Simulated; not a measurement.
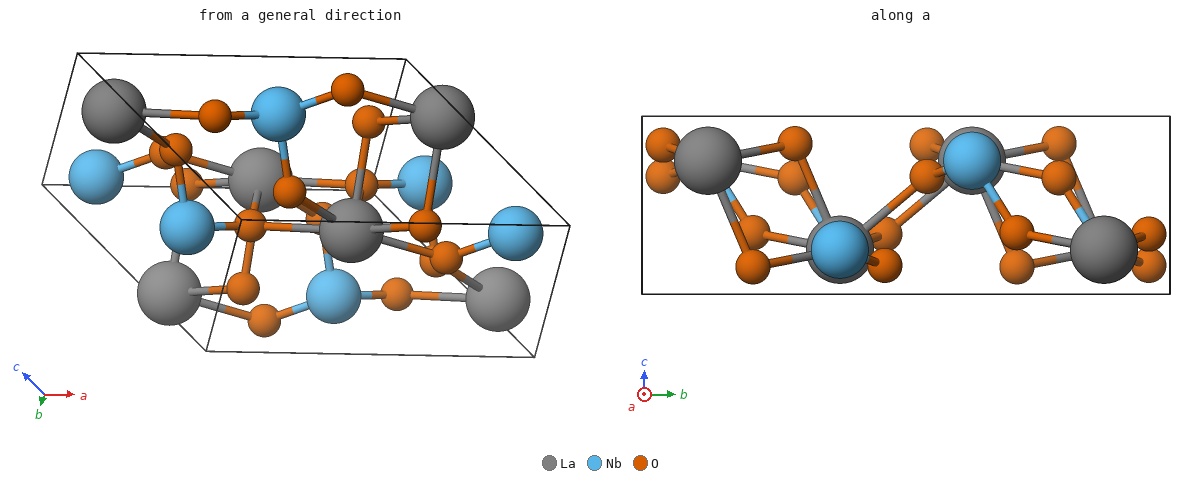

An orthographic ball-and-stick view of the structure, from a general direction and along the a axis. The box is the conventional unit cell; atoms on or close to its faces, edges and corners are drawn wherever they repeat.

Question: Read off the composition.

Answer: LaNbO4. The cell holds 4 La, 4 Nb, 16 O, counting shared atoms by their share.

Question: What lattice type does the structure have?

Answer: Base-centred monoclinic.

Question: Describe the environment of the O atoms.

Answer: Each O has two La and one Nb.

Question: What extended units do the bonds make?

Answer: The bonds build a three-dimensional framework.

The cell started as a structure as deposited in the Crystallography Open Database. The cell was then strained or its atoms displaced on purpose. An electronic-structure calculation with the program was run on it.

At this level of theory the cell isn't at rest (stretched, at -5 GPa and force components up to 0.9 eV/Å), so its distances can differ from those at equilibrium, the more so the softer the solid.

Timing: the PBE single point behind this (12 atoms in its input) took 14 s of wall time on 4 threads of Arm Neoverse V1, with a peak memory of 0.95 GiB. Command: `dft run input.yaml --threads 4 --pin off --max-ram 8192MiB --backend cpu --events-out ev --progress --plain --runs-dir out`. The host was shared, so the time is rough. The program was a development build.
